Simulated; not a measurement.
**Geometry relaxation, with input and output: MoS2 (part 2 of 2)**

Continued. System: MoS2 (slab, 12 atoms in the cell). Method: DFT PBE+D3(BJ), scalar-relativistic, plane waves, PAW, no spin polarisation; cutoff 420 eV, 3×3×1 k-mesh, Gaussian smearing of 0.05 eV. The structure derives from an entry of the Crystallography Open Database. The input holds or restrains some coordinates. It belongs to a series of runs on one base structure; here: clean slab, lower planes held.

Geometry of the input (Å; fractional positions):
```
6.3059  0.0000  0.0000
-3.1529  5.4611  0.0000
0.0000  0.0000  19.1272
S  0.6667  0.3333  0.4183
S  0.6667  0.8333  0.4183
S  0.1667  0.3333  0.4183
S  0.1667  0.8333  0.4183
Mo 0.3333  0.1667  0.5000
Mo 0.3333  0.6667  0.5000
Mo 0.8333  0.1667  0.5000
Mo 0.8333  0.6667  0.5000
S  0.6667  0.3333  0.5817
S  0.6667  0.8333  0.5817
S  0.1667  0.3333  0.5817
S  0.1667  0.8333  0.5817
```

Output, continued
```
--- Per-component energies (eV) ---
  E_band       = -1756.969418
  E_kinetic    = 2625.121915
  E_local      = -60994.228706  (includes V_loc(G=0)·N_el)
  E_nonlocal   = 796.571405
  E_hartree    = 29024.597637
  E_xc         = -1514.207460
  E_vxc        = -1620.164880  (∫ρ·V_xc dr)
  E_paw        = -17606.213015  (= ΣΔE_a)
  E_vpaw       = -613.476972  (= ΣTr[D̂ρ^β])
  E_aug_tail   = 0.000157  (compensation charges beyond the density's cutoff)
  E_efield     = 0.000000  (sawtooth field / dipole correction)
  E_vefield    = 0.000013  (∫n·V_field dr)
  E_ewald      = 20617.137599
  E_disp       = -3.837708  (pairwise vdW)
  E_smearing   = -0.000000  (= −TS)
  E_closure    = 0.000000  (closes the sum)
  Σ components = -27055.058177   (vs F -27055.058177, Δ=0.00e0)
--- Forces (eV/Å), atoms counted from 1 ---
  atom   1  S      0.00000000     0.00000000     0.00008413
  atom   2  S      0.00000000     0.00000000     0.00008413
  atom   3  S      0.00000000     0.00000000     0.00008413
  atom   4  S      0.00000000     0.00000000     0.00008413
  atom   5  Mo     0.00000000     0.00000000    -0.00027749
  atom   6  Mo     0.00000000     0.00000000    -0.00027749
  atom   7  Mo     0.00000000     0.00000000    -0.00027749
  atom   8  Mo     0.00000000     0.00000000    -0.00027749
  atom   9  S      0.00000000     0.00000000     0.00018849
  atom  10  S      0.00000000     0.00000000     0.00018849
  atom  11  S      0.00000000     0.00000000     0.00018849
  atom  12  S      0.00000000     0.00000000     0.00018849
  max |Σ_I F_I| component: 1.95e-5 eV/Å
--- Band table (eV) ---
  k-point 0: bands = ["-61.5003", "-61.4579", "-61.4579", "-61.4579", "-35.8224", "-35.8224", "-35.8224", "-35.6598", "-35.5767", "-35.5767", "-35.5767", "-35.5091", "-35.5091", "-35.5091", "-35.4148", "-35.4148", "-14.8391", "-13.5308", "-12.8793", "-12.8793", "-12.8793", "-12.7393", "-12.7393", "-12.7393", "-6.5172", "-6.5172", "-6.5172", "-6.3494", "-5.5392", "-5.5392", "-5.5392", "-4.7735", "-4.7735", "-4.7735", "-3.8205", "-3.8205", "-3.8205", "-3.2368", "-3.2368", "-2.5988", "-2.5988", "-2.5988", "-2.5241", "-2.1122", "-2.1122", "-1.5675", "-1.5675", "-1.5675", "-1.3097", "-1.3097", "-1.3097", "-0.7534", "1.6868", "1.6868", "1.6868", "2.1750", "2.1750", "2.1842", "2.1842", "2.1842", "2.4106", "2.4106", "3.2411", "3.2411"]
  k-point 1: bands = ["-61.4897", "-61.4685", "-61.4579", "-61.4579", "-35.7716", "-35.7716", "-35.7229", "-35.6391", "-35.5976", "-35.5767", "-35.5767", "-35.5622", "-35.5622", "-35.5192", "-35.4857", "-35.4386", "-14.4297", "-13.4739", "-13.3601", "-12.9691", "-12.9022", "-12.9022", "-12.7217", "-12.7217", "-6.0409", "-6.0409", "-5.9574", "-5.9232", "-5.6229", "-5.6229", "-4.9129", "-4.5772", "-4.5140", "-4.5140", "-4.0122", "-3.9105", "-3.9105", "-3.6229", "-3.4952", "-3.0227", "-3.0227", "-2.8161", "-2.6782", "-2.4132", "-2.4132", "-2.3372", "-1.9558", "-1.7579", "-1.6684", "-1.1450", "-1.1450", "-1.0087", "1.6096", "1.6096", "1.6195", "1.6405", "1.6857", "1.9763", "2.0159", "2.2308", "2.2308", "2.7031", "2.7031", "2.7735"]
  k-point 2: bands = ["-61.4738", "-61.4738", "-61.4738", "-61.4526", "-35.7217", "-35.6757", "-35.6533", "-35.6533", "-35.6533", "-35.6080", "-35.6080", "-35.6080", "-35.5663", "-35.4938", "-35.4938", "-35.4938", "-13.7384", "-13.7384", "-13.7384", "-13.0710", "-13.0710", "-13.0710", "-12.5969", "-12.5678", "-6.1527", "-5.6359", "-5.6359", "-5.6359", "-5.3185", "-4.7850", "-4.4816", "-4.4816", "-4.4816", "-4.3709", "-4.3709", "-4.3709", "-4.2173", "-3.8860", "-3.8860", "-3.8860", "-3.5869", "-2.8690", "-2.5999", "-2.5999", "-2.5999", "-1.7155", "-1.7155", "-1.7155", "-1.4641", "-1.4641", "-1.4641", "-0.6652", "1.1144", "1.2588", "1.2588", "1.2588", "1.8702", "1.8702", "1.8702", "2.0606", "2.0606", "2.0606", "2.3662", "2.9517"]
--- Relaxed structure (3 steps of the walk, 3 accepted, 0 SCFs on fresh bases) ---
  F+E_penalty+E_count = -27055.05817664 eV   max|allowed force component| = 2.775e-4 eV/Å
  atoms:
    - { symbol: S, position: [0.6666666666666667, 0.3333333333333333, 0.4182518323] }
    - { symbol: S, position: [0.6666666666666666, 0.8333333333333334, 0.4182518323] }
    - { symbol: S, position: [0.16666666666666666, 0.33333333333333337, 0.4182518323] }
    - { symbol: S, position: [0.16666666666666663, 0.8333333333333334, 0.4182518323] }
    - { symbol: Mo, position: [0.3333333333333334, 0.16666666666666666, 0.5002291030004795] }
    - { symbol: Mo, position: [0.3333333333333334, 0.6666666666666666, 0.5002291030004795] }
    - { symbol: Mo, position: [0.8333333333333334, 0.16666666666666666, 0.5002291030004795] }
    - { symbol: Mo, position: [0.8333333333333335, 0.6666666666666666, 0.5002291030004795] }
    - { symbol: S, position: [0.6666666666666667, 0.3333333333333333, 0.5822054590440345] }
    - { symbol: S, position: [0.6666666666666666, 0.8333333333333334, 0.5822054590440345] }
    - { symbol: S, position: [0.16666666666666666, 0.33333333333333337, 0.5822054590440345] }
    - { symbol: S, position: [0.16666666666666663, 0.8333333333333334, 0.5822054590440345] }
```

Trajectory as extended XYZ (Å, eV, eV/Å), 3 frames, from step=1 to step=3
```
12
Lattice="6.3059 0.0000 0.0000 -3.1529 5.4611 0.0000 0.0000 0.0000 19.1272" Properties=species:S:1:pos:R:3:forces:R:3 step=1 energy=-27055.05666
S     3.1529    1.8204    8.0000    0.0000   0.0000  -0.0717
S     1.5765    4.5509    8.0000    0.0000   0.0000  -0.0717
S     0.0000    1.8204    8.0000    0.0000   0.0000  -0.0717
S    -1.5765    4.5509    8.0000    0.0000   0.0000  -0.0717
Mo    1.5765    0.9102    9.5644    0.0000   0.0000  -0.0245
Mo    0.0000    3.6407    9.5644    0.0000   0.0000  -0.0245
Mo    4.7294    0.9102    9.5644    0.0000   0.0000  -0.0245
Mo    3.1529    3.6407    9.5644    0.0000   0.0000  -0.0245
S     3.1529    1.8204   11.1272    0.0000   0.0000   0.0958
S     1.5765    4.5509   11.1272    0.0000   0.0000   0.0958
S     0.0000    1.8204   11.1272    0.0000   0.0000   0.0958
S    -1.5765    4.5509   11.1272    0.0000   0.0000   0.0958
12
Lattice="6.3059 0.0000 0.0000 -3.1529 5.4611 0.0000 0.0000 0.0000 19.1272" Properties=species:S:1:pos:R:3:forces:R:3 step=2 energy=-27055.05795
S     3.1529    1.8204    8.0000    0.0000   0.0000   0.0301
S     1.5765    4.5509    8.0000    0.0000   0.0000   0.0301
S     0.0000    1.8204    8.0000    0.0000   0.0000   0.0301
S    -1.5765    4.5509    8.0000    0.0000   0.0000   0.0301
Mo    1.5765    0.9102    9.5695    0.0000   0.0000   0.0055
Mo    0.0000    3.6407    9.5695    0.0000   0.0000   0.0055
Mo    4.7294    0.9102    9.5695    0.0000   0.0000   0.0055
Mo    3.1529    3.6407    9.5695    0.0000   0.0000   0.0055
S     3.1529    1.8204   11.1395    0.0000   0.0000  -0.0357
S     1.5765    4.5509   11.1395    0.0000   0.0000  -0.0357
S     0.0000    1.8204   11.1395    0.0000   0.0000  -0.0357
S    -1.5765    4.5509   11.1395    0.0000   0.0000  -0.0357
12
Lattice="6.3059 0.0000 0.0000 -3.1529 5.4611 0.0000 0.0000 0.0000 19.1272" Properties=species:S:1:pos:R:3:forces:R:3 step=3 energy=-27055.05818
S     3.1529    1.8204    8.0000    0.0000   0.0000   0.0001
S     1.5765    4.5509    8.0000    0.0000   0.0000   0.0001
S     0.0000    1.8204    8.0000    0.0000   0.0000   0.0001
S    -1.5765    4.5509    8.0000    0.0000   0.0000   0.0001
Mo    1.5765    0.9102    9.5680    0.0000   0.0000  -0.0003
Mo    0.0000    3.6407    9.5680    0.0000   0.0000  -0.0003
Mo    4.7294    0.9102    9.5680    0.0000   0.0000  -0.0003
Mo    3.1529    3.6407    9.5680    0.0000   0.0000  -0.0003
S     3.1529    1.8204   11.1360    0.0000   0.0000   0.0002
S     1.5765    4.5509   11.1360    0.0000   0.0000   0.0002
S     0.0000    1.8204   11.1360    0.0000   0.0000   0.0002
S    -1.5765    4.5509   11.1360    0.0000   0.0000   0.0002
```

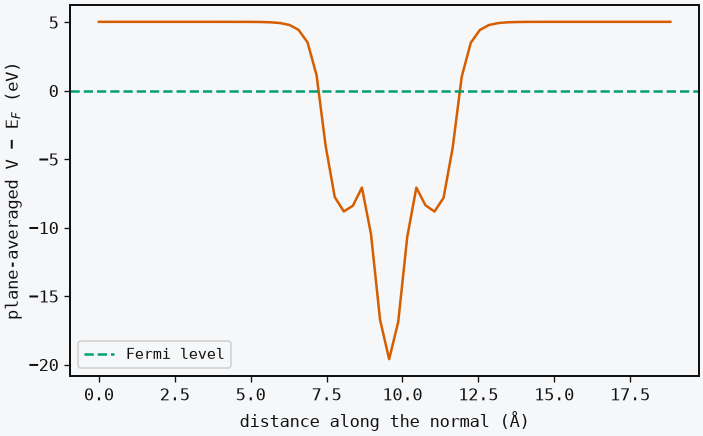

**Figure 1.** Plane average of the electrostatic potential energy of an electron across the cell, from the Fermi level. The vacuum level lies 5.03 eV above the Fermi level.

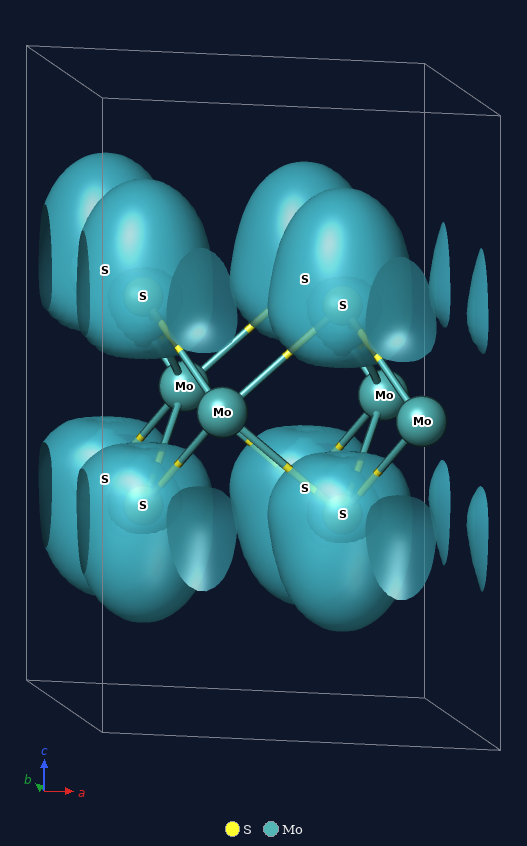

**Figure 2.** Isosurface of the electron localisation function at 0.7 (cyan), seen slightly off an axis. Only the valence region is drawn (cores and ρ < 0.01 e/Å³ removed). Sticks mark near contacts. Counts are for one cell; the picture repeats the cell along the surface. Along the contacts the grid gives the following. Mo–S (2.40 Å): the ELF is about 0.45 at the midpoint. The fields are those of the smooth PAW valence density.

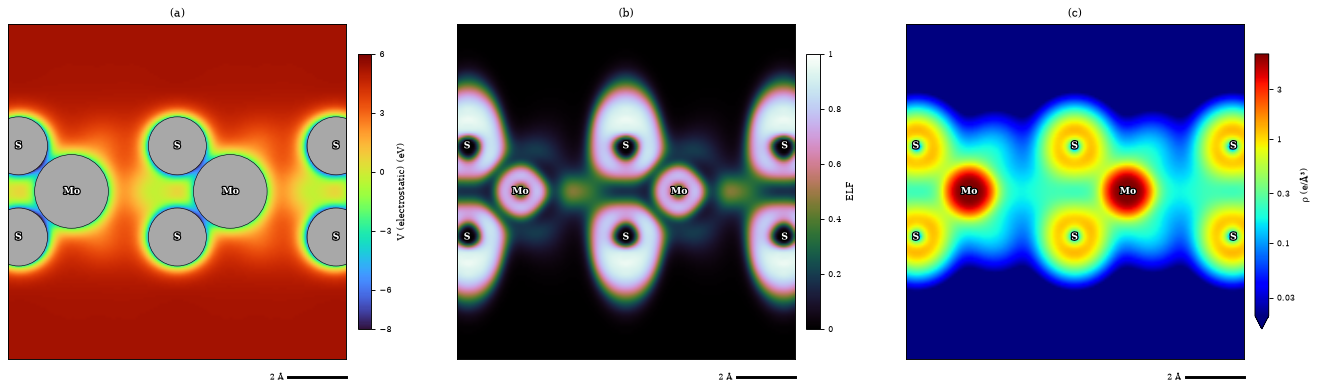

**Figure 3.** (a) electrostatic potential (local pseudopotential plus Hartree) felt by an electron; (b) ELF; (c) valence pseudo-density on the (110) plane of the calculation cell, a cut from vacuum to vacuum. Grey discs, where drawn, cover atomic cores. The section cuts through S and Mo sites. Mo–S (2.40 Å): ρ at the midpoint is about 0.61 e/Å³; the ELF is about 0.45 at the midpoint. The density dies away to nearly zero in the vacuum. The strong features right at Mo lie inside the PAW spheres (semicore, d or f shells) and say nothing about bonding.

Summary

| quantity | value |
| --- | --- |
| outcome | converged under the restraints of the input |
| electrons treated | 104 |
| free energy | −27055.0582 eV |
| vacuum level above the Fermi level, top face | 5.03 eV |
| vacuum level above the Fermi level, bottom face | 5.03 eV |
| Fermi energy | 0.225 eV |
| gap on the k-point mesh | 1.78 eV |
| final volume | 658.68 Å³ |
| vacuum level above the Fermi level (upper face) | 5.03 eV |
| largest force (length of the vector) at the end, held atoms and coordinates included | under 0.001 eV/Å |
| hardware | 4 threads of Arm Neoverse V2, 24 GiB of memory available, shared host |
| wall time | 8.2 s (CPU time 31 s) |
| peak memory | 0.93 GiB |
